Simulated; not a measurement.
This input was run:

```
crystal:
  lattice:
    - [2.45740521, 1.41878449, 4.4613589]
    - [-2.45740521, 1.41878449, 4.4613589]
    - [0.0, -2.83756897, 4.4613589]
  atoms:
    - { symbol: Cr, position: [0.0, 0.0, 0.0], spin: 3.0 }
    - { symbol: Cr, position: [0.5, 0.5, 0.5], spin: 3.0 }
    - { symbol: F, position: [0.8838, 0.6162, 0.25] }
    - { symbol: F, position: [0.25, 0.8838, 0.6162] }
    - { symbol: F, position: [0.6162, 0.25, 0.8838] }
    - { symbol: F, position: [0.1162, 0.3838, 0.75] }
    - { symbol: F, position: [0.75, 0.1162, 0.3838] }
    - { symbol: F, position: [0.3838, 0.75, 0.1162] }
kpoints:
  mp_grid: { grid: [5, 5, 5], shift: [0, 0, 0] }
  band_path:
    path:
      - [0.0, 0.0, 0.0]
      - [0.5, 0.5, 0.5]
      - [0.7659105, 0.2340895, 0.5]
      - [0.5, -0.2340895, 0.2340895]
      - [0.5, 0.0, 0.0]
      - [0.0, 0.0, 0.0]
      - [0.36704475, -0.36704475, 0.0]
      - [0.63295525, 0.0, 0.36704475]
      - [0.5, 0.0, 0.5]
      - [0.0, 0.0, 0.0]
    npoints: 6
magnetization:
  spin_polarized: true
scf:
  occupations: { method: gaussian, width: 0.0514 }
  lower_state_search: "off"
  max_iter: 200
hamiltonian:
  pseudopotentials: { kind: paw }
  xc: r2scan
  hubbard:
    projectors: all-electron-ortho-atomic
    sites: [{ species: Cr, l: d, u_eff: 4.36 }]
basis:
  ecutwfc: 500
  fft_grid_basis: typed
output:
  forces: true
  stress: true
  eigenvalues: true
  bader: true
  populations: true
  elf: true
  write_potential: true
  volumetric_format: npy
  dos:
    e_range: [-12, 8]
    de: 0.05
    projected: { site_lists: { Cr: [Cr], F: [F] } }
checkpoint:
  read: saved_state
```

How will the Cr d shell be filled?

Counting eigenvalues over 0.6 as filled, Cr has 3 filled d states (d³), 3 up and 0 down; the eigenvalues sum to 3.9. The small eigenvalues come from mixing with neighbours' orbitals.

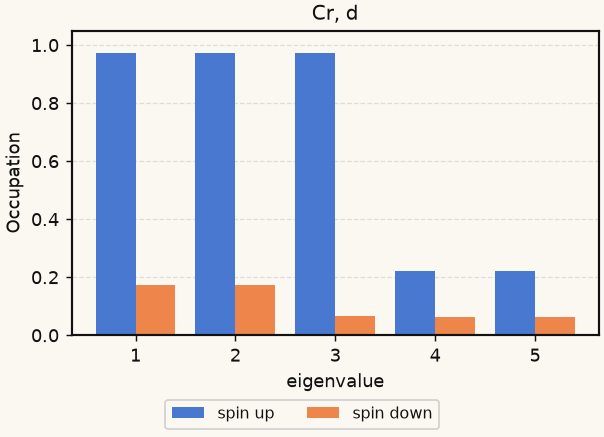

Eigenvalues of the local occupation matrix of the d shell (Löwdin-orthogonalised atomic projectors).

Source: calculation with the program.

Run time: the run behind this (8 atoms in its input) needed 91 s of wall time on one thread (processor not recorded). The program was a development build.
